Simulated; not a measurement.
What is the Fermi surface of ThCo in space group Cmcm?

Input

```yaml
crystal:
  lattice:
    - [1.87, -5.44, 0.0]
    - [1.87, 5.44, 0.0]
    - [0.0, 0.0, 4.16]
  atoms:
    - { symbol: Th, position: [0.864, 0.136, 0.25] }
    - { symbol: Th, position: [0.136, 0.864, 0.75] }
    - { symbol: Co, position: [0.584, 0.416, 0.25], spin: 3.0 }
    - { symbol: Co, position: [0.416, 0.584, 0.75], spin: 3.0 }
basis:
  ecutwfc: 420
kpoints:
  mp_grid: { grid: [12, 12, 10] }
hamiltonian:
  xc: pbe
  pseudopotentials: { kind: paw }
scf:
  occupations: { method: gaussian, width: 0.05 }
output:
  forces: true
  eigenvalues: true
  eigenstates:
    nscf_kmesh: { grid: [20, 20, 16] }
    top_band: c6
    de_dk: true
    localisation: true
  stress: true
  populations: true
checkpoint:
  write: ck
  compress: false
  write_wavefunctions: false
  write_every: 100000
magnetization:
  spin_polarized: true
```

Launched as:

```sh
dft run input.yaml --threads 1 --pin off --max-ram 3072MiB --backend cpu --events-out ev --progress --plain --runs-dir out
```

The calculation used DFT PBE, scalar-relativistic, plane waves, PAW; levels and slopes on a dense k mesh at the converged density. Started with collinear moments, which vanished: the result is non-magnetic and both spins have the same bands. k mesh for the levels: 20×20×16. Unrelaxed database geometry (largest force 0.4 eV/Å).

Two bands cross the Fermi level; this is a three-dimensional metal. One further band (31) crosses it only in tiny pockets, up to 31 meV deep, and is left out of the picture of the sheets. The density of states at the Fermi level is 3.8 states/eV per primitive cell. The intraband plasma frequencies along the cartesian axes x, y and z of the cell as given are 4.5, 3.7 and 4.5 eV.

Band 29: an open network that joins neighbouring zones in all directions (the band is filled at T and S and empty at Γ, Z and R); weight Co (66 %) and Th (34 %).
Band 30: an open network that joins neighbouring zones in all directions (the band is filled at T and S and empty at Γ, Y, Z and R); mean Fermi speed 4.4 × 10⁵ m/s.
Weights are shares of the states' density in the atoms' Voronoi cells.

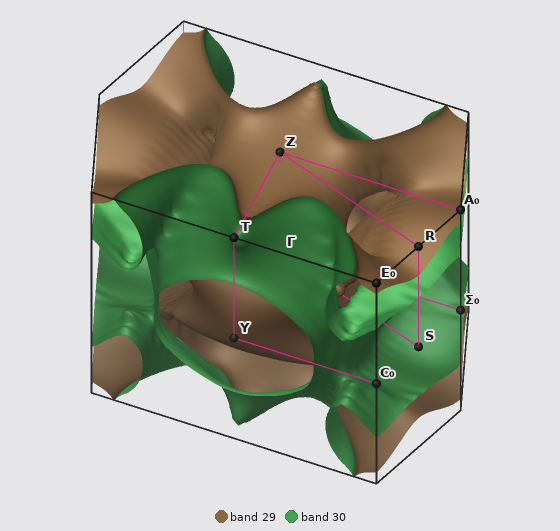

Each colour is one band. The brighter face of a sheet looks towards empty states.

Spin-orbit coupling is left out; with Th it can split, shift or remove sheets. A band edge lies within 0.03 eV of the Fermi level, so pockets and density of states there aren't settled. Necks and pockets thinner than about two mesh steps aren't resolved, so separate pockets may in truth be joined.

The run behind this (4 atoms in its input) took 14 min of wall time on one thread of Arm Neoverse N1, with a peak memory of 2.5 GiB. The host was shared, and the program was a development build.
